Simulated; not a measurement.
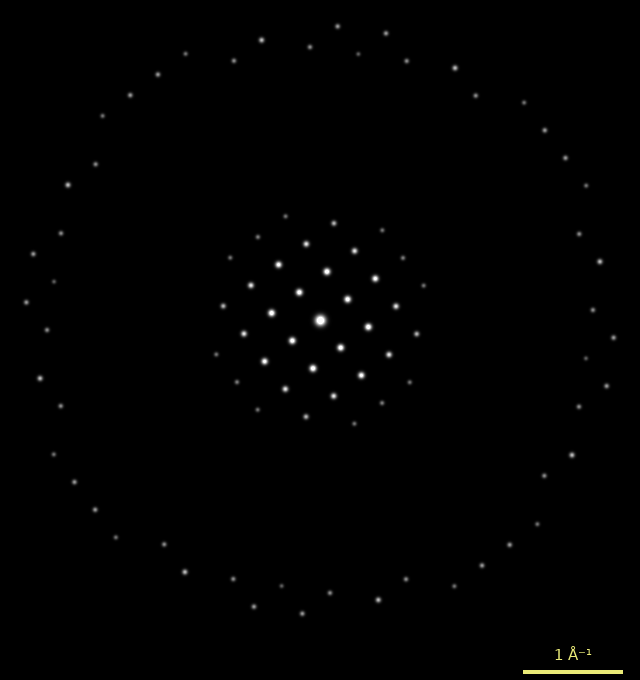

Wide-angle electron diffraction pattern, simulated kinematically at 80 kV (λ = 0.0418 Å, B = 0.2 Å², logarithmic intensity scale). The centre holds the zero-order Laue zone; the ring outside it is the first higher-order Laue zone that is excited.

Measure the ring and find the spacing of the reciprocal-lattice layers along the beam.

The ring radius is about 2.9 Å⁻¹, so H ≈ λG²/2 is about 0.18 Å⁻¹, and 1/H, about 5.7 Å, is the shortest lattice translation along the beam.

The crystal is BiF3, space group Fm-3m (No. 225), a = 5.709 Å, seen along [001]. Structure: the geometry relaxed with DFT, PAW plane waves, r2scan.

What symmetry do the zero layer and the whole pattern have?

Zero layer: 4mm. With the outer ring, and with Friedel's law holding in this kinematic picture: 4mm.

Time and hardware: the run behind this (4 atoms in its input) needed 41 s of wall time on 2 threads of Arm Neoverse N1, with a peak memory of 0.53 GiB. The host was shared with other jobs. The program was a development build.
